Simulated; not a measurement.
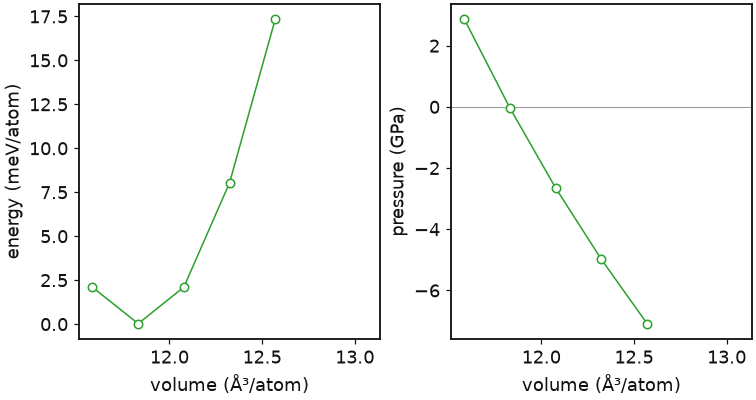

Plotted: energy and pressure against volume for MgZnO₂, space group P3m1 (No. 156).

Cell as given: a = 3.306 Å, b = 3.306 Å, c = 5.209 Å, α = 90.00°, β = 90.00°, γ = 120.00°; 4 atoms.

Method: plane-wave DFT, no spin polarisation; energies at scaled volumes of the given cell, shape and fractions fixed, counted from the fit's minimum, third-order Birch-Murnaghan fit. Level: PBEsol.

k mesh 9×9×5; occupations Fermi–Dirac; smearing width 0.05 eV; potentials built-in PAW; wave cutoff 420 eV; density cutoff 1680 eV.

The points at volume 12.82 Å³/atom and 13.06 Å³/atom are left out of the plot. What values does the calculation give there?

```tsv
volume (Å³/atom)	energy (meV/atom)	pressure (GPa)
12.82	29.72	-8.97
13.06	44.84	-10.65
```

Limits of the calculation: the atomic fractions, and in a volume scan the shape, are frozen while scaling, which makes layered, chain and framework solids too stiff.

Cost: a run of the PBEsol equation of state behind this (4 atoms in its input) needed 23 s of wall time on one thread of Intel Xeon at 2.3 GHz. The host was shared with other jobs. The program was a development build.
